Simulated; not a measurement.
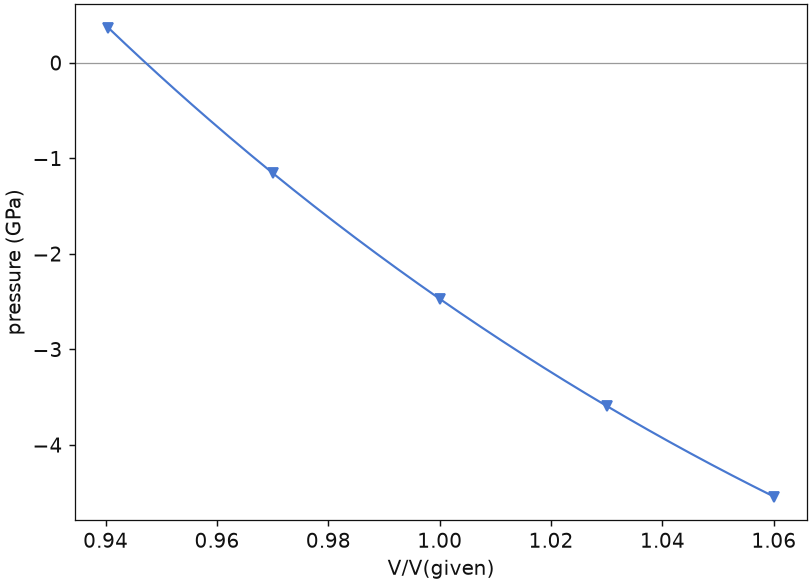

The figure shows the pressure against V/V(given).

Method: periodic Kohn-Sham DFT of a crystal at fixed atoms, scaled to the stated factor times the given cell; pressure positive in compression, energy less spherical unpolarised free atoms. Level: PBE, collinear spin. The state reached is ferromagnetic.

### For which of these solids was it computed?
A. EuS, Fm-3m (No. 225), 26.4 Å³/atom
B. MnS, F-43m (No. 216), 22.0 Å³/atom
C. GdN, Fm-3m (No. 225), 15.6 Å³/atom

A, EuS: pressure from −4.540 GPa to 0.367 GPa. The others give: GdN, pressure from −7.5 GPa to 6.8 GPa; MnS, pressure from −0.787 GPa to 2.791 GPa.

For EuS, limits of the calculation: no spin-orbit coupling on heavy atoms; open f shell, the state may not be the lowest.

For GdN, limits of the calculation: no spin-orbit coupling on heavy atoms; open f shell, the state may not be the lowest.

For MnS, limits of the calculation: the moment on Mn can depend on the start.

Time and hardware: 15 timed runs behind this (inputs of 2 atoms) took 8.4 to 33 s of wall time each (median 11 s), on one thread (processor not recorded). The program was a development build.
